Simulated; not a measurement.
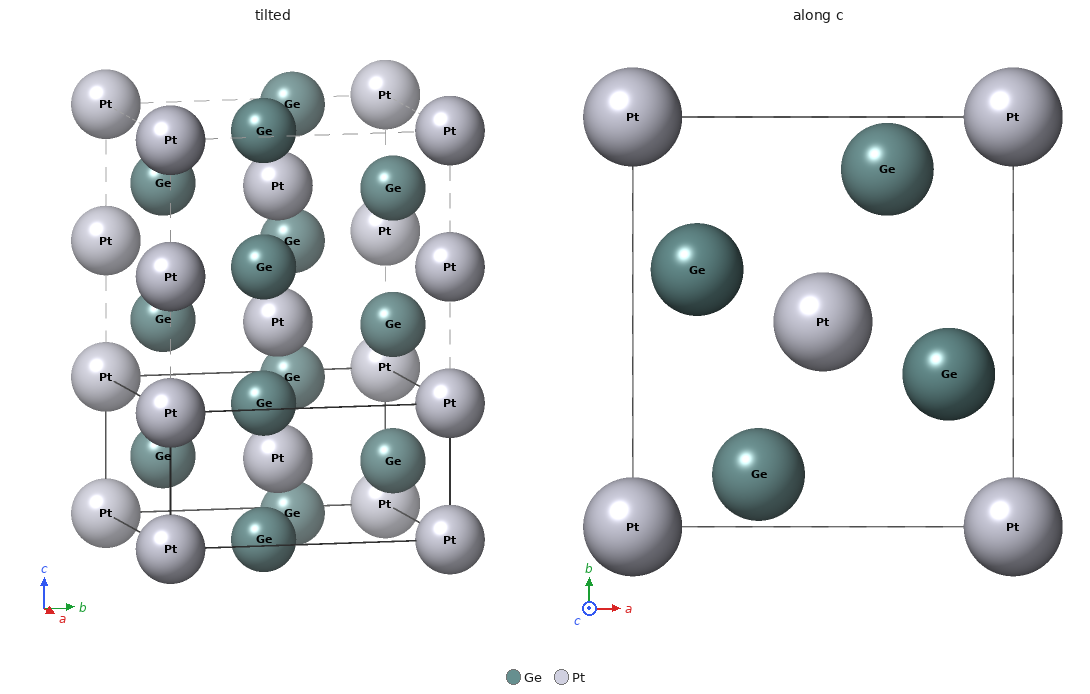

The image is a spheres-only drawing of a crystal, viewed slightly off an axis and along the c axis. The picture spans 1×1×3 cells, one conventional unit cell being drawn with solid lines.

The structure is one of Ge2Pt. Space group Pnnm (No. 58), lattice primitive orthorhombic. In the cell are 4 Ge, 2 Pt, which makes 2 formula units. The neighbours of Ge are three Pt and one Ge. About every Pt there are six Ge in a distorted octahedral arrangement.

It goes back to a structure as deposited in the Crystallography Open Database. The structure drawn was relaxed with the program, DFT PBE, scalar-relativistic, plane waves, PAW.

Time and hardware: a run of the PBE cell relaxation behind this needed 78 s of wall time on one thread of AMD EPYC 9R45 (Zen 5). Shared host; development build.
